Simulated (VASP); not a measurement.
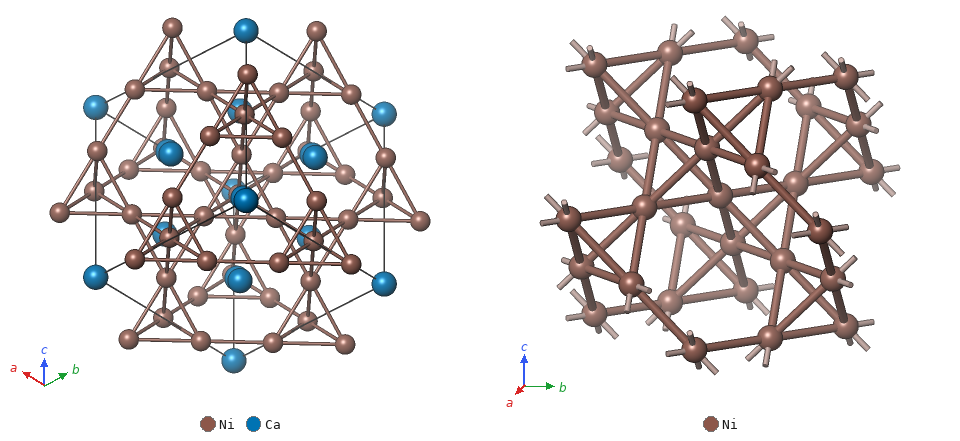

Left: the structure. Right: its underlying net. Nodes are coloured by element. Short stubs are edges that leave the cut-out.

CaNi₂ (space group Fd-3m, No. 227): the geometry relaxed with VASP Kohn-Sham DFT of a periodic cell, revPBE with D4, VASP PAW PBE potentials, recommended in VASP.

Bonds are taken as Ni–Ni below 2.8 Å; Ca is left out of the net, as the electropositive filling of the structure. Atoms with one bond or none are removed and atoms with two bonds are replaced by edges, until no such atom is left.

The result is a uninodal 6-connected, three-periodic net: Ni is a 6-connected node. It is the crs net, known from the B net of the cubic Laves phase and of pyrochlore. It is a single net, without interpenetration.

| node | links | point symbol | coordination sequence |
| --- | --- | --- | --- |
| Ni | 6 | 3⁶·6⁶·7³ | 6 18 48 78 126 182 |

The revPBE+D4 cell relaxation behind this (6 atoms in its input) took 5.2 min (wall time) on one MPI rank of AMD EPYC 9R45 (Zen 5). Launch command: `mpirun -np 1 vasp_std > vasp.out`. The host was shared with other jobs.
